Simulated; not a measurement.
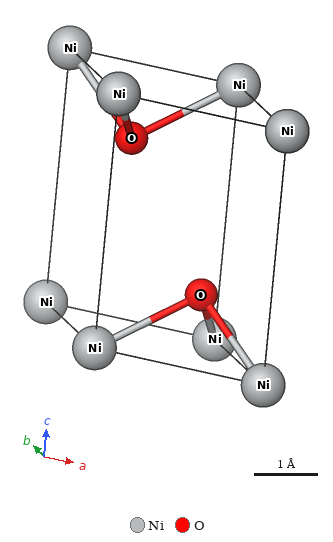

The starting structure (ball-and-stick view of the reduced cell, seen slightly off an axis). An atom can appear more than once, as a periodic image.

**Geometry relaxation, with input and output: NiO₂ (part 1 of 3)**

- system: NiO₂ (C2/m, 3 atoms in the cell)
- method: DFT LDA, scalar-relativistic, plane waves, PAW, no spin polarisation

The structure derives from an entry of the Crystallography Open Database. It belongs to a series of runs on one base structure; here: relaxed functional: LDA.

Output
```
Engine: dft, x86_64-unknown-linux-gnu
Pseudopotentials: kind: paw
Pseudopotential: Ni, paw, valence charge 18, recommended cutoff 420 eV (normal), Ni.paw
Pseudopotential: O, paw, valence charge 6, recommended cutoff 420 eV (normal), O.paw
Functional definition: SPW92
  exchange = slater_x
  correlation = pw_c
Crystal: 3 atoms, lattice volume = 31.043 Å³
Basis set: ecut = 420 eV, 613 PW (Γ)
Bands: 19, of which v1, the nominal top of the filled ones, is band 15 counted from 1 (14 counted from 0)
Symmetry: 4 space group operations
Space group: C2/m (ITA 12), of the structure as read, at distance tolerance 3.1e-5 Å
k-points: 242 of 864
Non-local potential: Ni, projectors of the file, l = 0: 3, l = 1: 2, l = 2: 3, l = 3: 1
Non-local potential: O, projectors of the file, l = 0: 2, l = 1: 2, l = 2: 1
PAW form: soft (Blöchl's): semilocal exchange-correlation on the pseudo side does not see the compensation charge
PAW frozen core: Ni, regenerated for the run's functional, and the local potential with it (the file was generated under x = pbe(κ = 0.804, μ = 0.2195149727645171), c = pbe(β = 0.06672455060314922))
PAW frozen core: O, regenerated for the run's functional, and the local potential with it (the file was generated under x = pbe(κ = 0.804, μ = 0.2195149727645171), c = pbe(β = 0.06672455060314922))
PAW one-centre angular grid: Ni, 590 points (default); XC on 64 Gauss nodes
PAW one-centre angular grid: O, 110 points (default); XC on 64 Gauss nodes
Initial density: superposition of atomic densities (neutral atoms: chi_scale 0, normalization atom), corrected by the library's trained network
Initial wavefunctions: pseudopotential atomic-orbital guess
Functional: x = slater, c = lda
SCF iter   1: F=—  HF=-6880.633814 eV  |F-HF|=—  |Δ(HF+E_count)|=         —  Δρ=2.11e-2  dr2=1.26e-1  ethr=1.77e-3  ⟨swp⟩=5.2  Hψ=19522  notcnv=0
preconditioner: auto → none  [insulator: Δε(μ)=0.609 eV  Ē_g=11.962 eV  σ=0.020 eV  W_gap=1.00  n_scr=8 (ndim 8)  ℏωp=31.3 eV  f_vac=0.140  D(μ)=0.00/eV (n_scr^D=0)  ε∞_Penn≈7.8]
SCF iter   2: F=—  HF=-6880.698481 eV  |F-HF|=—  |Δ(HF+E_count)|=   6.47e-2  Δρ=6.25e-2  dr2=9.53e-1  ethr=4.20e-4  ⟨swp⟩=2.4  Hψ=10091  notcnv=0  recentre
SCF iter   3: F=—  HF=-6880.616490 eV  |F-HF|=—  |Δ(HF+E_count)|=   8.20e-2  Δρ=1.55e-2  dr2=7.31e-2  ethr=4.20e-4  ⟨swp⟩=2.9  Hψ=7990  notcnv=0
SCF iter   4: F=—  HF=-6880.605653 eV  |F-HF|=—  |Δ(HF+E_count)|=   1.08e-2  Δρ=2.38e-3  dr2=5.54e-4  ethr=2.44e-4  ⟨swp⟩=2.1  Hψ=7507  notcnv=0
SCF iter   5: F=—  HF=-6880.605520 eV  |F-HF|=—  |Δ(HF+E_count)|=   1.33e-4  Δρ=4.69e-4  dr2=2.64e-5  ethr=1.85e-6  ⟨swp⟩=2.6  Hψ=7348  notcnv=0
SCF iter   6: F=—  HF=-6880.605506 eV  |F-HF|=—  |Δ(HF+E_count)|=   1.42e-5  Δρ=1.63e-4  dr2=6.10e-6  ethr=8.79e-8  ⟨swp⟩=2.0  Hψ=7214  notcnv=0
SCF iter   7: F=—  HF=-6880.605505 eV  |F-HF|=—  |Δ(HF+E_count)|=   4.50e-7  Δρ=5.96e-5  dr2=7.85e-7  ethr=2.03e-8  ⟨swp⟩=1.0  Hψ=4598  notcnv=0
SCF iter   8: F=-6880.605505 eV  HF=-6880.605505 eV  |F-HF|=4.58e-9  |Δ(HF+E_count)|=   6.70e-8  Δρ=4.68e-6  dr2=5.76e-9  ethr=3.33e-10  ⟨swp⟩=7.0  Hψ=30348  notcnv=0
SCF 1 converged in 8 iterations: F = -6880.605505 eV  dr2 = 5.76e-9
  greatest PAW one-centre occupation: 1.000 electrons in one spin orbital (limit 2), on the Ni atom at site 0 (counted from 0), in its partial waves of l = 1
relax step   1: F+E_penalty+E_count = -6880.60550529 eV  Δ(F+E_penalty+E_count) = +0.000e0 eV  max|allowed force component| = 2.434e0 eV/Å  Δτ_max = 0.0000 Å  P = -23.884 GPa  Ω = 31.043 Å³  (8 SCF iters, dr2 threshold 1.00e-7 eV, accepted)
Crystal: 3 atoms, lattice volume = 30.084 Å³
Basis set: ecut = 420 eV, 581 PW (Γ)
Initial density: handed on by an earlier stage of this run
Initial wavefunctions: those handed on with the density
iter 1 solved again at ethr=4.51e-4 eV; its pass at ethr=3.10e-3 eV (dr2=1.35e-1 eV) is discarded
SCF iter   1: F=—  HF=-6880.928353 eV  |F-HF|=—  |Δ(HF+E_count)|=         —  Δρ=2.72e-2  dr2=1.36e-1  ethr=4.51e-4  ⟨swp⟩=1.0  Hψ=25735  notcnv=0
preconditioner: auto → none  [insulator: Δε(μ)=0.770 eV  Ē_g=12.471 eV  σ=0.020 eV  W_gap=1.00  n_scr=8 (ndim 8)  ℏωp=31.8 eV  f_vac=0.136  D(μ)=0.00/eV (n_scr^D=0)  ε∞_Penn≈7.5]
SCF iter   2: F=—  HF=-6881.066343 eV  |F-HF|=—  |Δ(HF+E_count)|=   1.38e-1  Δρ=8.03e-2  dr2=1.53e0  ethr=4.51e-4  ⟨swp⟩=3.8  Hψ=10197  notcnv=0  recentre
SCF iter   3: F=—  HF=-6880.913007 eV  |F-HF|=—  |Δ(HF+E_count)|=   1.53e-1  Δρ=1.39e-2  dr2=3.05e-2  ethr=4.51e-4  ⟨swp⟩=3.6  Hψ=10818  notcnv=0
SCF iter   4: F=—  HF=-6880.908578 eV  |F-HF|=—  |Δ(HF+E_count)|=   4.43e-3  Δρ=2.11e-3  dr2=3.07e-4  ethr=1.02e-4  ⟨swp⟩=2.6  Hψ=6868  notcnv=0
SCF iter   5: F=—  HF=-6880.908583 eV  |F-HF|=—  |Δ(HF+E_count)|=   4.86e-6  Δρ=5.49e-4  dr2=3.44e-5  ethr=1.02e-6  ⟨swp⟩=2.1  Hψ=7440  notcnv=0
SCF iter   6: F=—  HF=-6880.908575 eV  |F-HF|=—  |Δ(HF+E_count)|=   8.24e-6  Δρ=8.05e-5  dr2=1.08e-6  ethr=1.15e-7  ⟨swp⟩=2.3  Hψ=7185  notcnv=0
SCF iter   7: F=-6880.908575 eV  HF=-6880.908575 eV  |F-HF|=3.32e-8  |Δ(HF+E_count)|=   8.54e-9  Δρ=1.93e-5  dr2=5.15e-8  ethr=1.00e-9  ⟨swp⟩=10.0  Hψ=35670  notcnv=0
SCF 2 converged in 7 iterations: F = -6880.908575 eV  dr2 = 5.15e-8
relax step   2: F+E_penalty+E_count = -6880.90857484 eV  Δ(F+E_penalty+E_count) = -3.031e-1 eV  max|allowed force component| = 1.361e0 eV/Å  Δτ_max = 0.0456 Å  P = -15.046 GPa  Ω = 30.084 Å³  energy of the carried Pulay correction = +7.270e-3 eV  (7 SCF iters, dr2 threshold 3.00e-7 eV, accepted)
Crystal: 3 atoms, lattice volume = 28.719 Å³
Basis set: ecut = 420 eV, 555 PW (Γ)
iter 1 solved again at ethr=7.83e-4 eV; its pass at ethr=3.10e-3 eV (dr2=2.35e-1 eV) is discarded
SCF iter   1: F=—  HF=-6881.076081 eV  |F-HF|=—  |Δ(HF+E_count)|=         —  Δρ=3.63e-2  dr2=2.35e-1  ethr=7.83e-4  ⟨swp⟩=1.0  Hψ=25647  notcnv=0
preconditioner: auto → none  [insulator: Δε(μ)=0.966 eV  Ē_g=13.237 eV  σ=0.020 eV  W_gap=1.00  n_scr=8 (ndim 8)  ℏωp=32.5 eV  f_vac=0.159  D(μ)=0.00/eV (n_scr^D=0)  ε∞_Penn≈7.0]
SCF iter   2: F=—  HF=-6881.263906 eV  |F-HF|=—  |Δ(HF+E_count)|=   1.88e-1  Δρ=9.48e-2  dr2=1.96e0  ethr=7.83e-4  ⟨swp⟩=3.2  Hψ=9155  notcnv=0  recentre
SCF iter   3: F=—  HF=-6881.045281 eV  |F-HF|=—  |Δ(HF+E_count)|=   2.19e-1  Δρ=1.69e-2  dr2=4.37e-2  ethr=7.83e-4  ⟨swp⟩=3.5  Hψ=10484  notcnv=0
SCF iter   4: F=—  HF=-6881.038344 eV  |F-HF|=—  |Δ(HF+E_count)|=   6.94e-3  Δρ=2.90e-3  dr2=5.40e-4  ethr=1.46e-4  ⟨swp⟩=2.6  Hψ=7579  notcnv=0
SCF iter   5: F=—  HF=-6881.038232 eV  |F-HF|=—  |Δ(HF+E_count)|=   1.12e-4  Δρ=5.73e-4  dr2=4.67e-5  ethr=1.80e-6  ⟨swp⟩=2.6  Hψ=7949  notcnv=0
SCF iter   6: F=—  HF=-6881.038215 eV  |F-HF|=—  |Δ(HF+E_count)|=   1.72e-5  Δρ=8.66e-5  dr2=7.51e-7  ethr=1.56e-7  ⟨swp⟩=2.2  Hψ=5845  notcnv=0
SCF iter   7: F=—  HF=-6881.038215 eV  |F-HF|=—  |Δ(HF+E_count)|=   1.64e-7  Δρ=5.15e-5  dr2=4.55e-7  ethr=1.00e-9  ⟨swp⟩=9.9  Hψ=35677  notcnv=0
SCF iter   8: F=-6881.038215 eV  HF=-6881.038215 eV  |F-HF|=8.93e-9  |Δ(HF+E_count)|=   4.25e-8  Δρ=6.75e-6  dr2=9.31e-9  ethr=1.00e-9  ⟨swp⟩=9.4  Hψ=32579  notcnv=0
SCF 3 converged in 8 iterations: F = -6881.038215 eV  dr2 = 9.31e-9
  greatest PAW one-centre occupation: 1.001 electrons in one spin orbital (limit 2), on the Ni atom at site 0 (counted from 0), in its partial waves of l = 1
relax step   3: F+E_penalty+E_count = -6881.03821476 eV  Δ(F+E_penalty+E_count) = -1.296e-1 eV  max|allowed force component| = 3.413e-1 eV/Å  Δτ_max = 0.0647 Å  P = +4.711 GPa  Ω = 28.719 Å³  energy of the carried Pulay correction = +1.802e-2 eV  (8 SCF iters, dr2 threshold 3.00e-7 eV, accepted)
Crystal: 3 atoms, lattice volume = 28.963 Å³
Basis set: ecut = 420 eV, 551 PW (Γ)
iter 1 solved again at ethr=5.48e-5 eV; its pass at ethr=3.10e-3 eV (dr2=1.64e-2 eV) is discarded
SCF iter   1: F=—  HF=-6881.047446 eV  |F-HF|=—  |Δ(HF+E_count)|=         —  Δρ=9.28e-3  dr2=1.65e-2  ethr=5.48e-5  ⟨swp⟩=1.1  Hψ=25399  notcnv=0
preconditioner: auto → none  [insulator: Δε(μ)=0.838 eV  Ē_g=13.038 eV  σ=0.020 eV  W_gap=1.00  n_scr=8 (ndim 8)  ℏωp=32.4 eV  f_vac=0.157  D(μ)=0.00/eV (n_scr^D=0)  ε∞_Penn≈7.2]
SCF iter   2: F=—  HF=-6881.061749 eV  |F-HF|=—  |Δ(HF+E_count)|=   1.43e-2  Δρ=2.59e-2  dr2=1.48e-1  ethr=5.48e-5  ⟨swp⟩=3.1  Hψ=9188  notcnv=0  recentre
SCF iter   3: F=—  HF=-6881.045336 eV  |F-HF|=—  |Δ(HF+E_count)|=   1.64e-2  Δρ=3.87e-3  dr2=2.36e-3  ethr=5.48e-5  ⟨swp⟩=3.4  Hψ=9976  notcnv=0
SCF iter   4: F=—  HF=-6881.044971 eV  |F-HF|=—  |Δ(HF+E_count)|=   3.65e-4  Δρ=7.51e-4  dr2=2.78e-5  ethr=7.87e-6  ⟨swp⟩=2.5  Hψ=7442  notcnv=0
SCF iter   5: F=—  HF=-6881.044966 eV  |F-HF|=—  |Δ(HF+E_count)|=   4.96e-6  Δρ=8.59e-5  dr2=1.06e-6  ethr=9.28e-8  ⟨swp⟩=2.4  Hψ=7867  notcnv=0
SCF iter   6: F=-6881.044966 eV  HF=-6881.044966 eV  |F-HF|=9.24e-8  |Δ(HF+E_count)|=   1.05e-7  Δρ=2.86e-5  dr2=1.23e-7  ethr=1.00e-9  ⟨swp⟩=10.0  Hψ=36493  notcnv=0
SCF 4 converged in 6 iterations: F = -6881.044966 eV  dr2 = 1.23e-7
relax step   4: F+E_penalty+E_count = -6881.04496630 eV  Δ(F+E_penalty+E_count) = -6.752e-3 eV  max|allowed force component| = 6.227e-2 eV/Å  Δτ_max = 0.0158 Å  P = -0.576 GPa  Ω = 28.963 Å³  energy of the carried Pulay correction = +1.606e-2 eV  (6 SCF iters, dr2 threshold 3.00e-7 eV, accepted)
Crystal: 3 atoms, lattice volume = 28.973 Å³
iter 1 solved again at ethr=1.85e-6 eV; its pass at ethr=3.10e-3 eV (dr2=5.56e-4 eV) is discarded
SCF iter   1: F=—  HF=-6881.045181 eV  |F-HF|=—  |Δ(HF+E_count)|=         —  Δρ=1.69e-3  dr2=5.62e-4  ethr=1.85e-6  ⟨swp⟩=2.3  Hψ=23804  notcnv=0
preconditioner: auto → none  [insulator: Δε(μ)=0.862 eV  Ē_g=13.057 eV  σ=0.020 eV  W_gap=1.00  n_scr=8 (ndim 8)  ℏωp=32.4 eV  f_vac=0.159  D(μ)=0.00/eV (n_scr^D=0)  ε∞_Penn≈7.1]
SCF iter   2: F=—  HF=-6881.045715 eV  |F-HF|=—  |Δ(HF+E_count)|=   5.33e-4  Δρ=4.97e-3  dr2=5.39e-3  ethr=1.85e-6  ⟨swp⟩=2.4  Hψ=8698  notcnv=0  recentre
SCF iter   3: F=—  HF=-6881.045115 eV  |F-HF|=—  |Δ(HF+E_count)|=   5.99e-4  Δρ=6.62e-4  dr2=6.23e-5  ethr=1.85e-6  ⟨swp⟩=2.1  Hψ=7936  notcnv=0
SCF iter   4: F=—  HF=-6881.045104 eV  |F-HF|=—  |Δ(HF+E_count)|=   1.10e-5  Δρ=1.41e-4  dr2=9.16e-7  ethr=2.08e-7  ⟨swp⟩=2.0  Hψ=6605  notcnv=0
SCF iter   5: F=-6881.045104 eV  HF=-6881.045104 eV  |F-HF|=3.33e-8  |Δ(HF+E_count)|=   2.16e-8  Δρ=2.09e-5  dr2=5.56e-8  ethr=1.00e-9  ⟨swp⟩=9.7  Hψ=35189  notcnv=0
SCF 5 converged in 5 iterations: F = -6881.045104 eV  dr2 = 5.56e-8
  Residual-converged pass: ⟨swp⟩=1.0  Hψ=5569  notcnv=0  max |occ|·‖R‖ = 7.1e-9 eV (tolerance 1.0e-8 eV)  dr2=5.56e-8  dr2_onsite=1.00e-8  max |Δocc| = 2.4e-211
relax step   5: F+E_penalty+E_count = -6881.04510420 eV  Δ(F+E_penalty+E_count) = -1.379e-4 eV  max|allowed force component| = 3.895e-3 eV/Å  Δτ_max = 0.0037 Å  P = -0.019 GPa  Ω = 28.973 Å³  energy of the carried Pulay correction = +1.598e-2 eV  (5 SCF iters, dr2 threshold 3.00e-7 eV, accepted)
Crystal: 3 atoms, lattice volume = 28.969 Å³
iter 1 solved again at ethr=1.68e-8 eV; its pass at ethr=3.10e-3 eV (dr2=5.05e-6 eV) is discarded
SCF iter   1: F=—  HF=-6881.045144 eV  |F-HF|=—  |Δ(HF+E_count)|=         —  Δρ=3.62e-4  dr2=5.66e-6  ethr=1.68e-8  ⟨swp⟩=3.2  Hψ=26129  notcnv=0
preconditioner: auto → none  [insulator: Δε(μ)=0.860 eV  Ē_g=13.058 eV  σ=0.020 eV  W_gap=1.00  n_scr=8 (ndim 8)  ℏωp=32.4 eV  f_vac=0.159  D(μ)=0.00/eV (n_scr^D=0)  ε∞_Penn≈7.1]
SCF iter   2: F=—  HF=-6881.045143 eV  |F-HF|=—  |Δ(HF+E_count)|=   9.66e-7  Δρ=1.72e-4  dr2=1.81e-6  ethr=1.68e-8  ⟨swp⟩=1.0  Hψ=4598  notcnv=0
SCF iter   3: F=—  HF=-6881.045147 eV  |F-HF|=—  |Δ(HF+E_count)|=   3.89e-6  Δρ=4.08e-4  dr2=3.57e-5  ethr=6.03e-9  ⟨swp⟩=2.0  Hψ=8214  notcnv=0  recentre
SCF iter   4: F=—  HF=-6881.045143 eV  |F-HF|=—  |Δ(HF+E_count)|=   4.03e-6  Δρ=1.90e-5  dr2=1.99e-8  ethr=6.03e-9  ⟨swp⟩=2.0  Hψ=8004  notcnv=0
SCF iter   5: F=-6881.045143 eV  HF=-6881.045143 eV  |F-HF|=3.82e-11  |Δ(HF+E_count)|=   3.00e-9  Δρ=3.18e-6  dr2=5.27e-10  ethr=2.96e-11  ⟨swp⟩=8.9  Hψ=32046  notcnv=0
SCF 6 converged in 5 iterations: F = -6881.045143 eV  dr2 = 5.27e-10
relax step   6: F+E_penalty+E_count = -6881.04514299 eV  Δ(F+E_penalty+E_count) = -3.879e-5 eV  max|allowed force component| = 2.057e-4 eV/Å  Δτ_max = 0.0016 Å  P = -0.001 GPa  Ω = 28.969 Å³  energy of the carried Pulay correction = +1.601e-2 eV  (5 SCF iters, dr2 threshold 8.89e-9 eV, accepted)
Initial wavefunctions: pseudopotential atomic-orbital guess (no wavefunctions were taken with the density)
iter 1 solved again at ethr=1.28e-7 eV; its pass at ethr=3.10e-3 eV (dr2=3.83e-5 eV) is discarded
SCF iter   1: F=—  HF=-6881.033117 eV  |F-HF|=—  |Δ(HF+E_count)|=         —  Δρ=7.36e-4  dr2=2.60e-5  ethr=1.28e-7  ⟨swp⟩=3.5  Hψ=33678  notcnv=0
preconditioner: auto → none  [insulator: Δε(μ)=0.859 eV  Ē_g=13.058 eV  σ=0.020 eV  W_gap=1.00  n_scr=8 (ndim 8)  ℏωp=32.4 eV  f_vac=0.161  D(μ)=0.00/eV (n_scr^D=0)  ε∞_Penn≈7.1]
SCF iter   2: F=—  HF=-6881.033121 eV  |F-HF|=—  |Δ(HF+E_count)|=   3.73e-6  Δρ=4.34e-4  dr2=3.06e-5  ethr=8.67e-8  ⟨swp⟩=2.0  Hψ=7221  notcnv=0
SCF iter   3: F=—  HF=-6881.033139 eV  |F-HF|=—  |Δ(HF+E_count)|=   1.81e-5  Δρ=9.74e-4  dr2=1.87e-4  ethr=8.67e-8  ⟨swp⟩=3.0  Hψ=8378  notcnv=0  recentre
SCF iter   4: F=—  HF=-6881.033119 eV  |F-HF|=—  |Δ(HF+E_count)|=   1.97e-5  Δρ=8.04e-5  dr2=6.15e-7  ethr=8.67e-8  ⟨swp⟩=2.3  Hψ=7149  notcnv=0
SCF iter   5: F=—  HF=-6881.033115 eV  |F-HF|=—  |Δ(HF+E_count)|=   4.37e-6  Δρ=9.20e-6  dr2=1.02e-8  ethr=2.05e-9  ⟨swp⟩=2.5  Hψ=6944  notcnv=0
SCF iter   6: F=—  HF=-6881.033115 eV  |F-HF|=—  |Δ(HF+E_count)|=   1.74e-9  Δρ=2.25e-6  dr2=1.40e-9  ethr=3.40e-11  ⟨swp⟩=2.2  Hψ=7632  notcnv=0
SCF iter   7: F=-6881.033115 eV  HF=-6881.033115 eV  |F-HF|=2.73e-12  |Δ(HF+E_count)|=  1.67e-10  Δρ=1.82e-7  dr2=3.70e-12  ethr=1.00e-12  ⟨swp⟩=5.6  Hψ=24859  notcnv=0
SCF 7 converged in 7 iterations: F = -6881.033115 eV  dr2 = 3.70e-12
relax step   7: F+E_penalty+E_count = -6881.03311489 eV  Δ(F+E_penalty+E_count) = +1.203e-2 eV  max|allowed force component| = 4.182e-4 eV/Å  Δτ_max = 0.0000 Å  P = -0.617 GPa  Ω = 28.969 Å³  stress off target by 6.74e-1 GPa  SCF on the basis re-selected at this cell (its energy is not comparable with the rows above)  (7 SCF iters)
basis re-selected at this cell: Δ(F+E_penalty+E_count) = +1.203e-2 eV, ΔP = -0.616 GPa vs the last step (what re-selecting the basis moved, of the pressure what is left beyond the Pulay correction that the steps carried, after the strain that the cell walked since its last selection, with what the two solves' SCF thresholds leave and, on support functions, any second-order correction that the steps lacked; it is no measure of the basis error at this ecutwfc). The dense FFT grid was sized anew with the basis: this SCF ran on 20×20×32 points, the steps before it on 20×20×36, so part of this shift can come from that change (see relax.cell in the input reference). This SCF's stress stands 6.74e-1 GPa from its target on what of the cell is left free (relax.cell.stress_tol is 5.00e-2 GPa) and its largest allowed force component is 4.18e-4 eV/Å (relax.f_tol is 1.00e-2 eV/Å): not within both, so this SCF does not close the relaxation
```

The LDA cell relaxation behind this (3 atoms in its input) needed 4.1 min of wall time on one thread of AMD EPYC (Zen 3), with a peak memory of 0.44 GiB. The command was `dft run input.yaml --threads 1 --pin off --max-ram 2560MiB --backend cpu --events-out ev --progress --plain --runs-dir out`. The host was shared, and the program was a development build.
